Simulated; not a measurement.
Cell and atoms:

```yaml
crystal:
  lattice:
    - [6.51986, 0.00000, 0.00000]
    - [0.00000, 6.51986, 0.00000]
    - [0.00000, 0.00000, 6.51986]
  atoms:
    - { symbol: In, position: [0.00000, 0.00000, 0.00000] }
    - { symbol: Sb, position: [0.25000, 0.25000, 0.25000] }
    - { symbol: In, position: [0.00000, 0.50000, 0.50000] }
    - { symbol: Sb, position: [0.25000, 0.75000, 0.75000] }
    - { symbol: In, position: [0.50000, 0.00000, 0.50000] }
    - { symbol: Sb, position: [0.75000, 0.25000, 0.75000] }
    - { symbol: In, position: [0.50000, 0.50000, 0.00000] }
    - { symbol: Sb, position: [0.75000, 0.75000, 0.25000] }
```

### Before looking at a picture, describe the arrangement of atoms.

The formula is InSb. Space group: F-43m (No. 216). Lattice: face-centred cubic. Prototype: zinc blende (sphalerite type). In the cell are 4 In, 4 Sb, which makes 4 formula units. Each In atom has four Sb in a tetrahedral arrangement at 2.82 Å around it. Sb is linked to four In in a tetrahedral arrangement at 2.82 Å. The bonds build a three-dimensional framework.

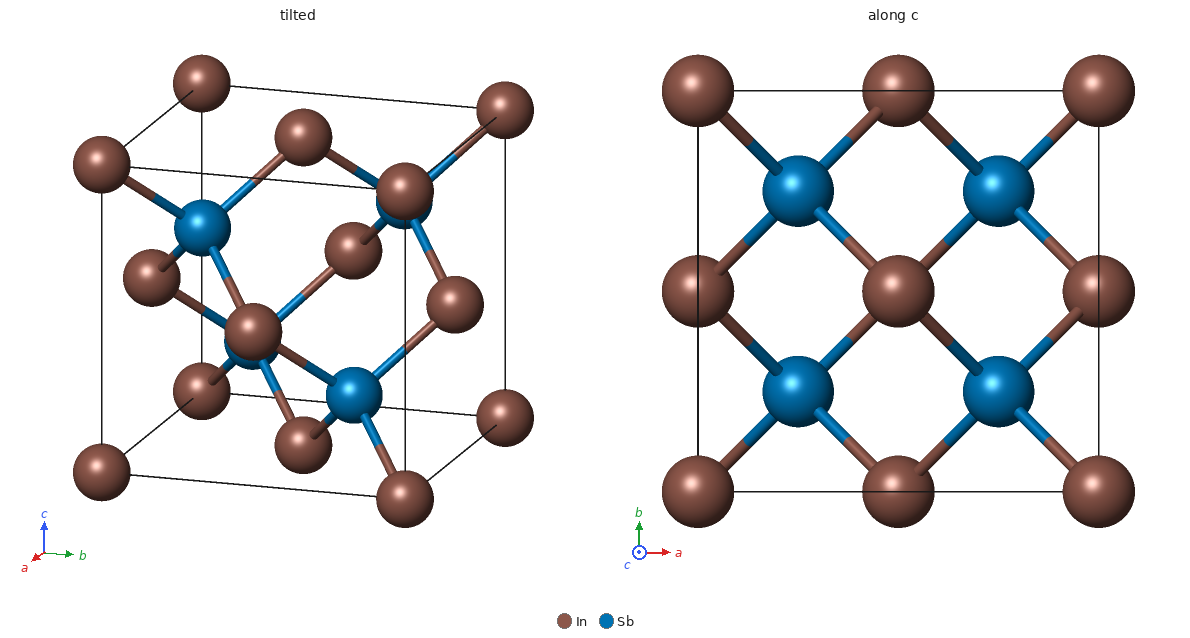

An orthographic ball-and-stick view of the structure, slightly off an axis and along the c axis. The edges of the conventional unit cell are marked.

Starting structure: a structure as deposited in the Crystallography Open Database. Earlier steps of the study may have refined or changed the cell and positions. A calculation with the program used it as input.

The PBEsol single point behind this (6 atoms in its input) took 17 s on 2 threads of Intel Xeon 6975P-C (Granite Rapids), with a peak memory of 0.81 GiB. Launch command: `dft run input.yaml --threads 2 --pin off --max-ram 5120MiB --backend cpu --events-out ev --progress --plain --runs-dir out`. The host was shared, so the time is rough. The program was a development build.
